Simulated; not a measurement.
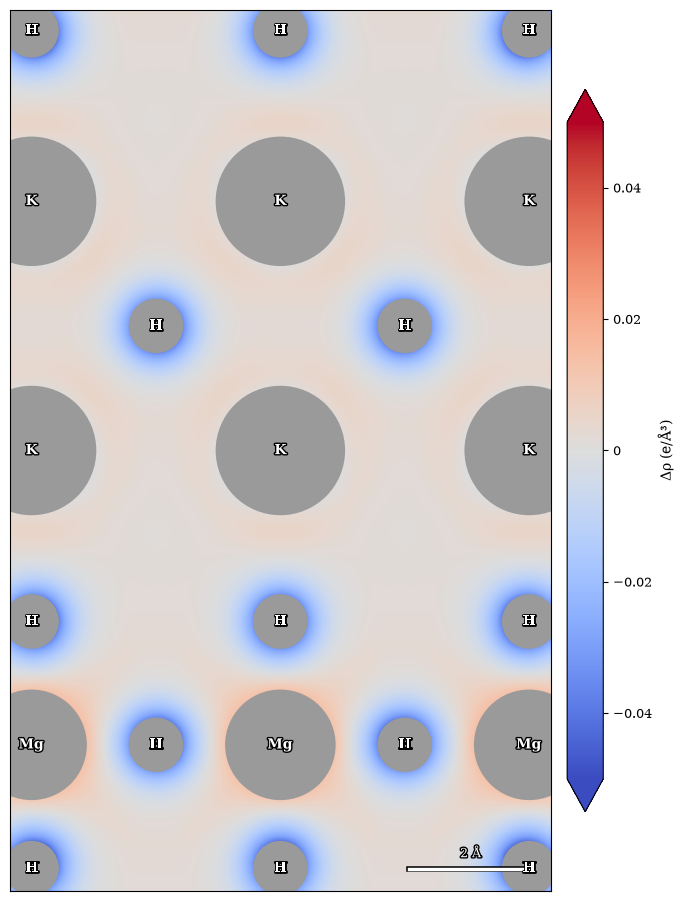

K2MgH4: difference of two self-consistent densities at the same geometry, ρ(LDA) − ρ(r2SCAN), on the (010) plane of the conventional cell. Grey discs cover the cores, where the PAW densities can't be compared. Cores are masked to 1.0 Å (K), 0.9 Å (Mg) and 0.4 Å (H).

Space group I4/mmm.

Both runs: unnamed code, scalar-relativistic, plane waves and PAW, cutoffs of 420 and 500 eV, same k-points and PAW files (made with PBE).

```
K Mg H
1.0
     4.03610    0.00000    0.00000
     0.00000    4.03610    0.00000
     0.00000    0.00000   13.59210
K Mg H
4 2 8
Direct
  0.00000 0.00000 0.35130
  0.50000 0.50000 0.85130
  0.50000 0.50000 0.14870
  0.00000 0.00000 0.64870
  0.00000 0.00000 0.00000
  0.50000 0.50000 0.50000
  0.00000 0.00000 0.14720
  0.50000 0.50000 0.64720
  0.50000 0.50000 0.35280
  0.00000 0.00000 0.85280
  0.00000 0.50000 0.00000
  0.50000 0.00000 0.50000
  0.50000 0.00000 0.00000
  0.00000 0.50000 0.50000
```

Q: What differs between the two levels of theory?

A: Against r2SCAN, and outside the masked cores, the largest gain lies at the edge of the masked core of Mg, and the largest loss lies at the edge of the masked core of H.
- Bader charges are K +0.79, Mg +1.65 and H −0.81 e with r2SCAN and K +0.74, Mg +1.55 and H −0.76 e with LDA.
- At this volume the pressure is −1 GPa with r2SCAN and −2 GPa with LDA.
- The gap on the mesh is 3.89 eV with r2SCAN and 2.96 eV with LDA.

Run times: 31 s (LDA) and 37 s (base cell), on 2 threads of Intel(R) Xeon(R) Processor @ 2.70GHz (shared host).
